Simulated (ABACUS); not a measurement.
## A series of single points on BP

System: BP (F-43m, 2 atoms in the cell).
Method: Kohn-Sham DFT of a periodic cell, PBEsol, PseudoDojo NC SR 0.4.1 PBEsol standard, no spin polarisation (ABACUS 3.10.1).

The 7 runs differ only in the geometry, by an even scaling of the cell at fixed fractional positions. The structure derives from an entry of the Crystallography Open Database.

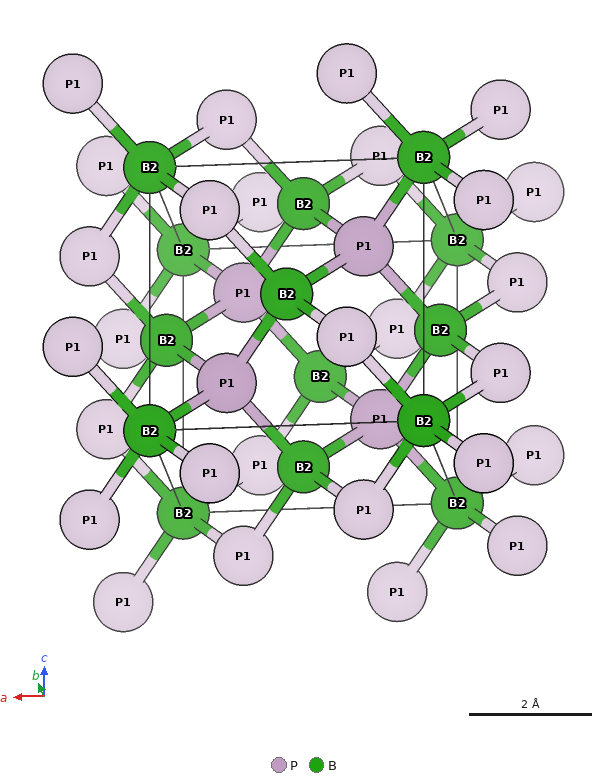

Figure 1. The structure of run 4 (ball-and-stick view of the cell 4 times as large as that of the calculation, set on its symmetry axes, seen at an oblique angle; neighbours outside the cell are drawn fainter; atoms are numbered from 1 in the order of the input). An atom can appear more than once, as a periodic image.

### Input of run 4
```
INPUT_PARAMETERS
suffix              BP
calculation         scf
basis_type          pw
pseudo_dir          ./
symmetry            1
dft_functional      pbesol
ecutwfc             76
pseudo_rcut         7
nspin               1
nbands              8
ks_solver           dav
smearing_method     fd
smearing_sigma      0.00367493
scf_thr             1e-08
scf_nmax            100
mixing_type         broyden
mixing_beta         0.7
cal_force           1
cal_stress          1
kpar                4
```

### File STRU of run 4
```
ATOMIC_SPECIES
P 30.9738 P.upf
B 10.8100 B.upf

LATTICE_CONSTANT
1.8897261246

LATTICE_VECTORS
0.0000000000 2.2690000000 2.2690000000
2.2690000000 0.0000000000 2.2690000000
2.2690000000 2.2690000000 0.0000000000

ATOMIC_POSITIONS
Direct

P
0.0
1
0.7500000000 0.7500000000 0.7500000000 1 1 1

B
0.0
1
0.0000000000 0.0000000000 0.0000000000 1 1 1
```

### File KPT of run 4
```
K_POINTS
0
Gamma
10 10 10 0 0 0
```

Command:
```bash
OMP_NUM_THREADS=1 mpirun -np 4 abacus > log
```

Run 5 differs from it as follows:
```diff
-0.0000000000 2.2690000000 2.2690000000
-2.2690000000 0.0000000000 2.2690000000
-2.2690000000 2.2690000000 0.0000000000
+0.0000000000 2.2840269280 2.2840269280
+2.2840269280 0.0000000000 2.2840269280
+2.2840269280 2.2840269280 0.0000000000
```

### Results, with one run withheld

| run | volume per atom (Å³) | free energy per atom, from the lowest run given (meV) | pressure (GPa) | gap on the mesh (eV) |
| --- | --- | --- | --- | --- |
| 1 | 10.981 | 15.49 | 9.34 | 1.06 |
| 2 | 11.214 | 4.88 | 5.22 | 1.09 |
| 3 | 11.448 | 0.00 | 1.49 | 1.11 |
| 4 | 11.682 | 0.31 | −1.91 | 1.14 |
| 5 | 11.915 | ? | ? | ? |
| 6 | 12.149 | 14.66 | −7.79 | 1.19 |
| 7 | 12.383 | 27.87 | −10.33 | 1.21 |

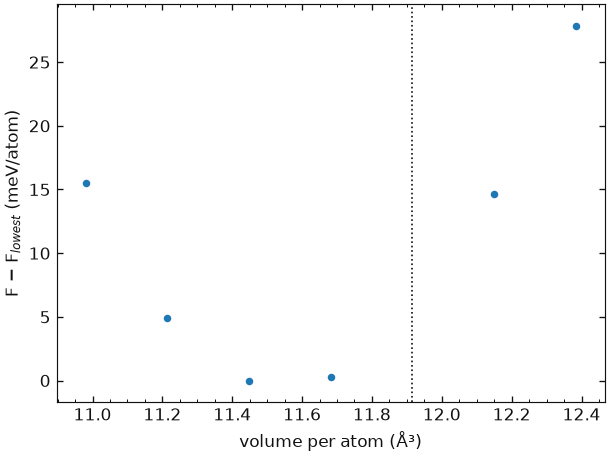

Figure 2. Free energy per atom of the runs given; the dotted line marks run 5.

Fit the runs given and predict run 5.

A cubic polynomial in V^(−2/3) (the Birch–Murnaghan form), fitted to the 6 runs given, misses them by at most 0.01 meV per atom. With x = V^(−2/3) − 0.19486 Å⁻², it reads F = −0.21354 − 617.28 x + 3.5784e+05 x² − 1.1723e+05 x³ (meV per atom). At run 5 it gives 5.34 meV per atom, and the run itself gives 5.35. The slope of the fit gives a pressure −dF/dV of −4.96 GPa there, and the run prints −4.99 GPa. The fit has its minimum at 11.549 Å³ per atom, where V d²F/dV² gives 169 GPa: the bulk modulus at this level, since symmetry fixes the shape and the positions. The gap on the mesh goes, without turning, from 1.06 eV in run 1 to 1.21 eV in run 7; run 5 has 1.16 eV. These are gaps of this functional on this mesh, which can miss the band edges; they aren't the measured gap.

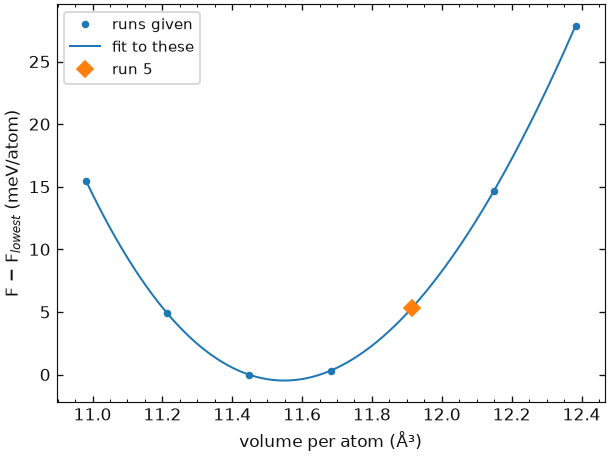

Figure 3. The fit and the withheld run.

### Some lines of the output (run 5)
```
[...]
                          Volume (Bohr^3) = 160.816
                             Volume (A^3) = 23.8305
 E_Fermi        0.6527825511         8.8815622502
 E_Fermi        0.6929359294         9.4278769889
 E_Fermi        0.6944859083         9.4489655340
 E_Fermi        0.6981964086         9.4994494805
 E_Fermi        0.6982630527         9.5003562193
 E_Fermi        0.6983808828         9.5019593809
 E_KS(sigma->0) -19.7795114416       -269.1140592615
 E_Fermi        0.6983747602         9.5018760783
 final etot is -269.11405931 eV
 EFERMI = 9.5018760783 eV
 TOTAL-PRESSURE: -49.897743 KBAR
 !FINAL_ETOT_IS -269.1140593124367228 eV
```

Timing: 7 timed runs behind this (PBEsol equation of state; inputs of 2 atoms) took 1.8 s of wall time each, on 4 MPI ranks of AMD EPYC 9R45 (Zen 5). The hosts were shared, so the times are rough.
